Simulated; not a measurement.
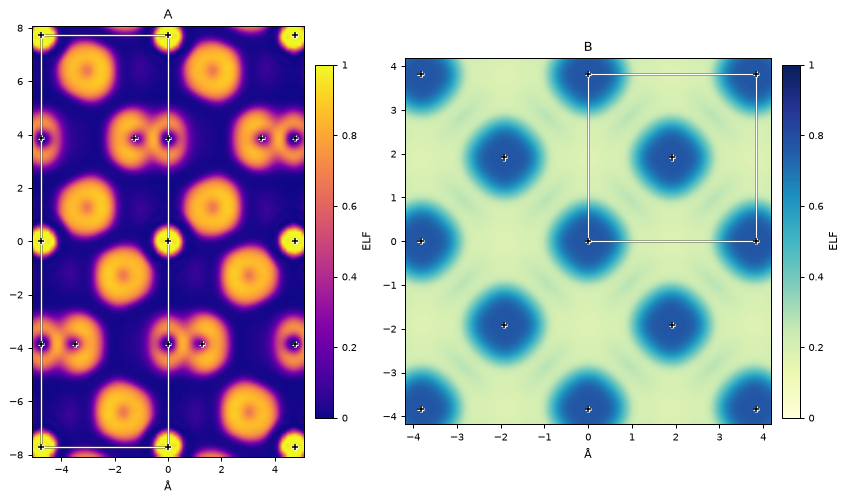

The electron localisation function of 2 systems, each on a plane through atoms (crosses mark nuclei in the plane).

Method: DFT PBE, scalar-relativistic, plane waves, PAW.

System 1: LiNO₃, the (100) plane of the conventional cell. Space group R-3c; a cell that goes back to a database of computed crystals (as listed there, or changed since), not necessarily the ambient phase.

```
Li N O
1.0
     4.76025    0.00000    0.00000
    -2.38013    4.12250    0.00000
     0.00000    0.00000   15.44286
Li N O
6 6 18
Direct
  0.33333 0.66667 0.16667
  0.00000 0.00000 0.50000
  0.66667 0.33333 0.83333
  0.00000 0.00000 0.00000
  0.66667 0.33333 0.33333
  0.33333 0.66667 0.66667
  0.66667 0.33333 0.08333
  0.33333 0.66667 0.41667
  0.00000 0.00000 0.75000
  0.00000 0.00000 0.25000
  0.66667 0.33333 0.58333
  0.33333 0.66667 0.91667
  0.93169 0.33333 0.08333
  0.59836 0.66667 0.41667
  0.26503 0.00000 0.75000
  0.66667 0.59836 0.08333
  0.33333 0.93169 0.41667
  0.00000 0.26503 0.75000
  0.40164 0.06831 0.08333
  0.06831 0.40164 0.41667
  0.73497 0.73497 0.75000
  0.73497 0.00000 0.25000
  0.40164 0.33333 0.58333
  0.06831 0.66667 0.91667
  0.00000 0.73497 0.25000
  0.66667 0.06831 0.58333
  0.33333 0.40164 0.91667
  0.26503 0.26503 0.25000
  0.93169 0.59836 0.58333
  0.59836 0.93169 0.91667
```

System 2: Rh, the (010) plane of the conventional cell. Space group Fm-3m; computed without spin polarisation.

```
Rh
1.0
     3.82998    0.00000    0.00000
     0.00000    3.82998    0.00000
     0.00000    0.00000    3.82998
Rh
4
Direct
  0.00000 0.00000 0.00000
  0.50000 0.50000 0.00000
  0.50000 0.00000 0.50000
  0.00000 0.50000 0.50000
```

Q: Which map belongs to which system?

A: Panel A is system 1, LiNO₃: the plane holds Li, N and O. N–O (1.26 Å): the ELF peaks at about 0.85 between the atoms (inside overlapping PAW spheres, so only a guide) (localised, covalent bonding). Panel B is system 2, Rh: the plane holds Rh. Rh–Rh (2.71 Å): the ELF is about 0.25 at the midpoint; no shared electron pair shows on this line.

Time and hardware: of two timed runs behind this (PBE cell relaxation), the shorter needed 7.4 s of wall time and the longer 29 s, on 1 to 4 threads of Arm Neoverse V2 or Intel Xeon at 2.7 GHz. Launch command of the longer: `dft run input.yaml --threads 4 --pin off --max-ram 10240MiB --backend cpu --events-out ev --progress --plain --runs-dir out`. The hosts were shared, and the program was a development build.
